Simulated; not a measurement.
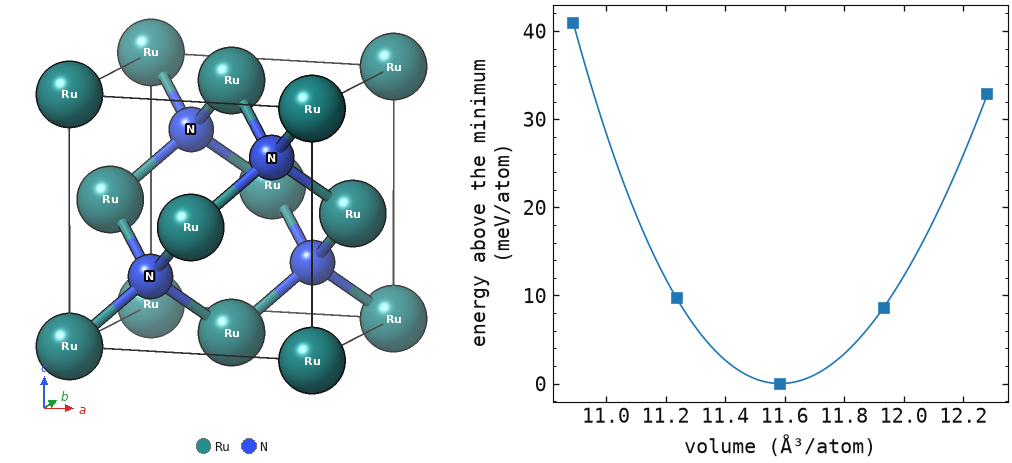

Figure. Energy above the minimum against volume for RuN, space group F-43m (No. 216). The conventional cell is drawn beside the plot.

A third-order Birch–Murnaghan fit gives V0 = 11.59 Å³/atom, B0 = 280 GPa and B′ = 4.5. The energy above the minimum is 40.9 meV/atom at volume 10.890 Å³/atom and 32.8 meV/atom at 12.280 Å³/atom; the lowest computed point is at volume 11.585 Å³/atom (0.0 meV/atom). The solid is metallic at every point.

Computed with an electronic-structure code: third-order Birch-Murnaghan fit to density functional energies at scaled volumes of the given relaxed cell, shape and atoms relaxed at each volume (as far as symmetry leaves them free); energies count from the fitted minimum; plane waves with PAW datasets, Γ-centred k mesh. Level: r2SCAN, no spin polarisation.

```
       setting     value
   wave cutoff    500 eV
        k mesh  16×16×16
   occupations  Gaussian
smearing width    0.1 eV
```

Cell as given: a = 3.200 Å, b = 3.200 Å, c = 3.200 Å, α = 60.00°, β = 60.00°, γ = 60.00°; 2 atoms.

Caveats: no spin polarisation, a magnetic state may lie lower.

Wall time of the runs with 2 atoms in the input, where recorded: r2SCAN single point (4 runs), 9.3 to 13 s each; r2SCAN cell relaxation, 43 s. They ran on one thread of Arm Neoverse V2. The times give a sense of scale, and aren't a controlled comparison. The hosts were shared with other jobs. The program was a development build.
